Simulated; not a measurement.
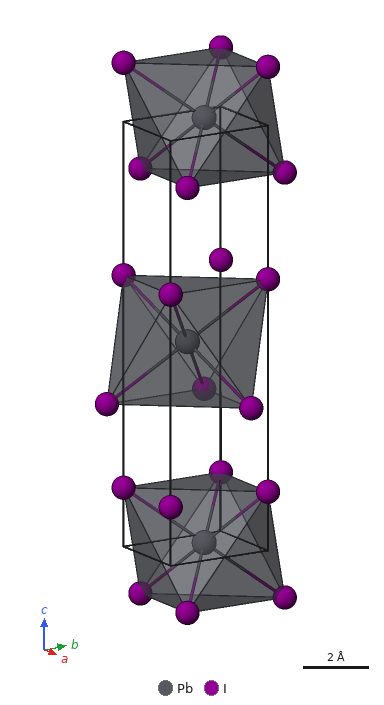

Structure drawing (polyhedral), viewed slightly off an axis. The edges of the conventional unit cell are marked. Some atoms of the next cells are drawn as well.

PbI$_{2}$, space group P6_3mc (No. 186), a = 4.561 Å, b = 4.561 Å, c = 13.295 Å, α = 90.00°, β = 90.00°, γ = 120.00°. It goes back to a structure as deposited in the Crystallography Open Database. The cell was then strained or its atoms displaced on purpose. It was the input of a calculation with the program.

This one geometry was computed with an electronic-structure code (DFT, plane waves, PAW) at three levels of theory: HSE06, PBE and r2SCAN.

How does the band gap change with the level of theory?

Answer. PBE: a gap of 2.05 eV, direct; r2SCAN: a gap of 2.44 eV, direct; HSE06: a gap of 2.74 eV, direct.

Collect the results in a table.

Answer.
| level | cutoff (eV) | k-mesh of the run's cell | gap (eV) | pressure (GPa) |
| --- | --- | --- | --- | --- |
| HSE06 | 420 | 6×6×2 | 2.74 | 1.9 |
| PBE | 420 | 6×6×2 | 2.05 | 2.4 |
| r2SCAN | 500 | 6×6×2 | 2.44 | 1.9 |

Gaps are taken on the k-mesh or band path of each run.

Wall times with 6 atoms in the input: PBE single point, 4.2 s; r2SCAN single point, 7.8 s; HSE06 single point, 3.8 min. They ran on 4 threads of Intel Xeon Platinum 8488C (Sapphire Rapids). The times give a sense of scale, and aren't a controlled comparison. The hosts were shared, and the program was a development build.
